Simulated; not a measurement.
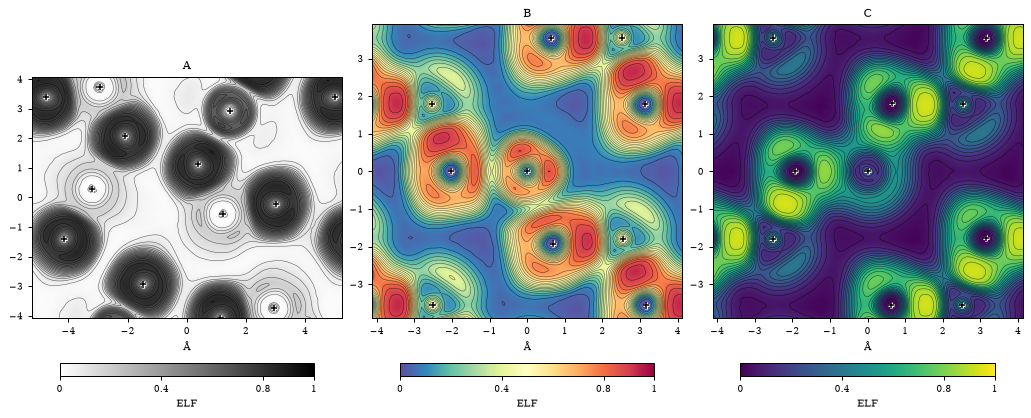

The ELF of 3 systems, each on a plane through atoms (crosses mark nuclei in the plane).

Computed with DFT PBEsol, scalar-relativistic, plane waves, PAW.

System 1: NbSi₁₅C₁₆ (cell with a defect), the (001) plane of the calculation cell. Spin-polarised.

System 2: Si₁₅AsC₁₆ (cell charge +1, with a compensating background) (cell with a defect), the (101̄) plane of the calculation cell. 

```yaml
crystal:
  lattice:
    - [-4.35679, -4.35679, 4.35679]
    - [4.35679, -4.35679, -4.35679]
    - [4.35679, 4.35679, 4.35679]
  atoms:
    - { symbol: As, position: [0.25000, 0.75000, 0.25000] }
    - { symbol: Si, position: [0.99960, 0.75000, 0.50319] }
    - { symbol: Si, position: [0.50319, 0.49960, 0.25000] }
    - { symbol: Si, position: [0.25000, 0.49960, 0.50319] }
    - { symbol: Si, position: [0.99681, 0.49681, 0.74641] }
    - { symbol: Si, position: [0.75000, 0.75000, 0.75000] }
    - { symbol: Si, position: [0.50319, 0.75000, 0.99960] }
    - { symbol: Si, position: [0.99960, 0.00319, 0.25000] }
    - { symbol: Si, position: [0.75000, 0.25000, 0.25000] }
    - { symbol: Si, position: [0.50040, 0.25359, 0.50040] }
    - { symbol: Si, position: [0.25000, 0.25000, 0.75000] }
    - { symbol: Si, position: [0.99681, 0.24641, 0.99681] }
    - { symbol: Si, position: [0.74641, 0.49681, 0.99681] }
    - { symbol: Si, position: [0.75359, 0.00040, 0.50040] }
    - { symbol: Si, position: [0.50040, 0.00040, 0.75359] }
    - { symbol: Si, position: [0.25000, 0.00319, 0.99960] }
    - { symbol: C, position: [0.25000, 0.49475, 0.25000] }
    - { symbol: C, position: [0.99990, 0.49990, 0.49970] }
    - { symbol: C, position: [0.50010, 0.24980, 0.25000] }
    - { symbol: C, position: [0.25000, 0.24980, 0.50010] }
    - { symbol: C, position: [0.00030, 0.25020, 0.75020] }
    - { symbol: C, position: [0.75020, 0.50030, 0.75020] }
    - { symbol: C, position: [0.49970, 0.49990, 0.99990] }
    - { symbol: C, position: [0.99475, 0.75000, 0.25000] }
    - { symbol: C, position: [0.74980, 0.00010, 0.25000] }
    - { symbol: C, position: [0.50525, 0.00525, 0.50525] }
    - { symbol: C, position: [0.25000, 0.00010, 0.74980] }
    - { symbol: C, position: [0.99990, 0.99970, 0.99990] }
    - { symbol: C, position: [0.75020, 0.25020, 0.00030] }
    - { symbol: C, position: [0.74980, 0.75000, 0.50010] }
    - { symbol: C, position: [0.50010, 0.75000, 0.74980] }
    - { symbol: C, position: [0.25000, 0.75000, 0.99475] }
```

System 3: TiGa₁₅O₂₄ (cell charge +1, with a compensating background) (cell with a defect), the (111) plane of the calculation cell. Computed without spin polarisation.

Match each panel to its system.

Answer. Panel A is system 3, TiGa₁₅O₂₄: the plane holds Ti, Ga and O. Ga–O (1.84 Å): the ELF peaks at about 0.80 in the valence shell of O, 0.6 Å from its nucleus, and is about 0.40 at the midpoint. Panel B is system 1, NbSi₁₅C₁₆: the plane holds Nb, Si and C. Si–C (1.87 Å): the ELF peaks at about 0.90 between the atoms. Panel C is system 2, Si₁₅AsC₁₆: the plane holds As, Si and C. Si–C (1.89 Å): the ELF peaks at about 0.95 between the atoms: a covalent bond.

Time and hardware: 3 timed runs behind this (PBEsol relaxation; inputs of 32 to 40 atoms) took 6.2 to 50 s of wall time each, on 8 threads of Arm Neoverse N1 or Arm Neoverse V2. Launch command: `dft run input.yaml --threads 8 --pin off --max-ram 16384MiB --backend cpu --events-out ev --progress --plain --runs-dir out`. The hosts were shared with other jobs. The program was a development build.
